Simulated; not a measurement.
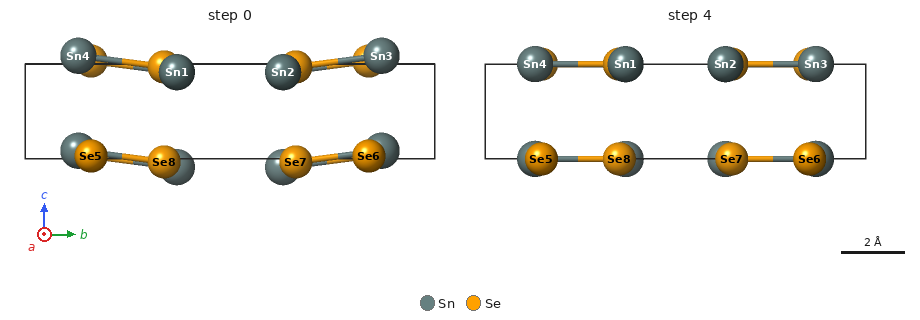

The structure of solid SnSe (set up in Pmmn) before (left) and after (right) a relaxation, at one scale.

A ball-and-stick model of the cell of the calculation, seen along the a axis.

Theory: DFT r2SCAN, scalar-relativistic, plane waves, PAW.

The input:
```yaml
crystal:
  lattice:
    - [5.744179, 0.0, 0.0]
    - [0.0, 13.13297, 0.0]
    - [0.0, 0.0, 3.045758]
  atoms:
    - { symbol: Sn, position: [0.5, 0.370242, 0.913276] }
    - { symbol: Sn, position: [0.5, 0.629758, 0.913276] }
    - { symbol: Sn, position: [0.0, 0.870242, 0.086724] }
    - { symbol: Sn, position: [0.0, 0.129758, 0.086724] }
    - { symbol: Se, position: [0.5, 0.160812, 0.030988] }
    - { symbol: Se, position: [0.5, 0.839188, 0.030988] }
    - { symbol: Se, position: [0.0, 0.660812, 0.969012] }
    - { symbol: Se, position: [0.0, 0.339188, 0.969012] }
basis:
  ecutwfc: 500
kpoints:
  mp_grid: { grid: [6, 4, 12] }
hamiltonian:
  xc: r2scan
scf:
  occupations: { method: gaussian, width: 0.1 }
output:
  forces: true
  stress: true
  eigenvalues: true
  write_density: true
  write_potential: true
  elf: true
  volumetric_format: npy
relax:
  adjacent_minimum: "off"
  f_tol: 0.005
  max_steps: 80
  cell: { stress_tol: 0.05 }
```

Command:
```bash
dft run input.yaml --threads 2 --pin off --max-ram 5120MiB --backend cpu --events-out ev --progress --plain --runs-dir out
```

Q: Summarise the run.

A: The run was cut off at its time limit before the relaxation converged, so the last structure is only a point on the way. After 4 geometry steps the energy has fallen by 34.8 meV per atom. Largest force component: 0.17 eV/Å at the start, 0.018 eV/Å at the end. Pressure: −1.34 GPa at the start and 0.08 GPa at the end. The largest moves relative to the cell, 0.26 Å, are those of Sn1, Sn2, Sn3 and Sn4. Sn2 goes along +c. Largest moves by element: Sn 0.26 Å, Se 0.19 Å. The drawn cell changes as follows: a 5.744 → 5.801 Å (+1.0 %), b 13.133 → 12.207 Å (−7.0 %), c 3.046 → 3.040 Å (−0.2 %); the volume changes by −6.3 %. Near-neighbour distances that change, for instance: Sn1–Se5 2.774 → 2.699 Å. Among the angles between lasting bonds that change: Se6–Sn3–Se6 162.5° → 172.0°, Sn3–Se6–Sn3 162.5° → 172.0°, Sn2–Se6–Sn3 98.4° → 94.0°. The space group (tolerance 0.01 Å) goes from Pmmn (No. 59) to Cmmm (No. 65). Cost: 9.1 min on 2 threads of Arm Neoverse V2 (shared host), peak memory 1.7 GiB.

Limits of the set-up: without a dispersion correction the spacing of layers or molecules that only dispersion holds together is unreliable.
